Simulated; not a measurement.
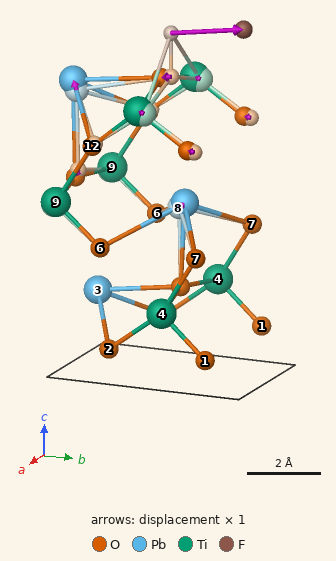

A constrained relaxation of a slab of composition Ti3Pb3O9F (cut from the P4mm phase). The starting structure is drawn faded, the final one solid; purple arrows show the displacements, at their true length.

A ball-and-stick model of the cell of the calculation, outlined in the plane, without the vacuum (origin shifted), seen slightly off an axis.

Case: F put at a top O site. The slab is the (1 0 1) face of TiPbO3 with F on it. 7 atoms are held fixed.

The calculation used DFT PBEsol, scalar-relativistic, plane waves, PAW. Set-up: plane-wave cutoff 420 eV; k-point mesh 7 × 5 × 1; occupations gaussian; smearing width 0.05 eV; collinear spin; dipole correction; atoms relaxed in a fixed cell; force threshold 0.03 eV/Å; at most 70 steps.

Which element moves most?

Answer. Fluorine: up to 2.19 Å, against 0.30 Å for oxygen.

What happened in the run?

Answer. The largest move is that of the F atom, 2.19 Å at 81° to the normal (+c side). Largest moves by element: F 2.19 Å, O 0.30 Å, Pb 0.30 Å, Ti 0.17 Å. The lattice vectors keep their values. Among the contacts that change: F–O 1.240 → 2.960 Å, F–Pb 3.498 → 2.098 Å, F–Ti 2.640 → 3.661 Å, O–Pb 2.265 → 2.755 Å. New near contacts form, among them: F–Pb (3.50 → 2.10 Å). Near contacts open, among them: F–O (1.24 → 2.96 Å), F–Ti (2.64 → 3.66 Å). Among the angles between lasting bonds that change: O–Ti–O 151.7° → 160.9°, Ti–O–Ti 151.7° → 160.9°, O–Ti–O 80.4° → 89.3°. The energy falls by 5.710 eV per cell of the calculation in 23 geometry steps. The largest force component left free by the constraints goes from 12 to 0.029 eV/Å. The program noted that the starting moments weren't kept. The run took 19 min on 2 threads of Intel(R) Xeon(R) 6975P-C (Granite Rapids), with other jobs on the host, peak memory 1.8 GiB.

Limits of the set-up: the periodic images lie only 3.9 Å apart, so the values are limited by the cell's size.
